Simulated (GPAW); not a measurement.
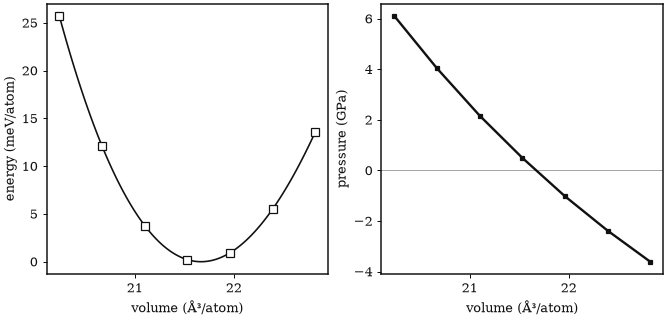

Plotted: energy and pressure against volume for As, space group R-3m (No. 166).

Starting cell:
```cif
data_structure
_symmetry_space_group_name_H-M 'P 1'
_symmetry_Int_Tables_number 1
_cell_length_a 4.1310
_cell_length_b 4.1310
_cell_length_c 4.1310
_cell_angle_alpha 54.167
_cell_angle_beta 54.167
_cell_angle_gamma 54.167
_cell_volume 43.06
loop_
_atom_site_label
_atom_site_type_symbol
_atom_site_fract_x
_atom_site_fract_y
_atom_site_fract_z
_atom_site_occupancy
As1 As 0.22600 0.22600 0.22600 1
As2 As 0.77400 0.77400 0.77400 1
```

Method: PAW DFT in plane waves, on a grid or in atomic orbitals, no spin polarisation; energies at scaled volumes of the given cell, shape and fractions fixed, counted from the fit's minimum, third-order Birch-Murnaghan fit (GPAW 26.7.0). Level: PBEsol.

k mesh 9×9×9; occupations Fermi–Dirac; smearing width 0.05 eV; potentials PAW data sets made by gpaw setup for the functional; wave cutoff 600 eV; program settings basis pw.

Question: What equilibrium volume and bulk modulus follow from the curve?

Answer: A third-order Birch–Murnaghan fit gives V0 = 21.67 Å³/atom, B0 = 77.6 GPa and B′ = 4.2.

Question: Read off the course of the pressure.

Answer: It falls from 6.11 GPa at volume 20.24 Å³/atom to −3.61 GPa at 22.82 Å³/atom, and changes sign near 21.67 Å³/atom.

Caveats: the atomic fractions, and in a volume scan the shape, are frozen while scaling, which makes layered, chain and framework solids too stiff.

Cost: the PBEsol equation of state behind this (2 atoms in its input) needed 2.5 min on one thread of Arm Neoverse V2. The host was shared, so the time is rough.
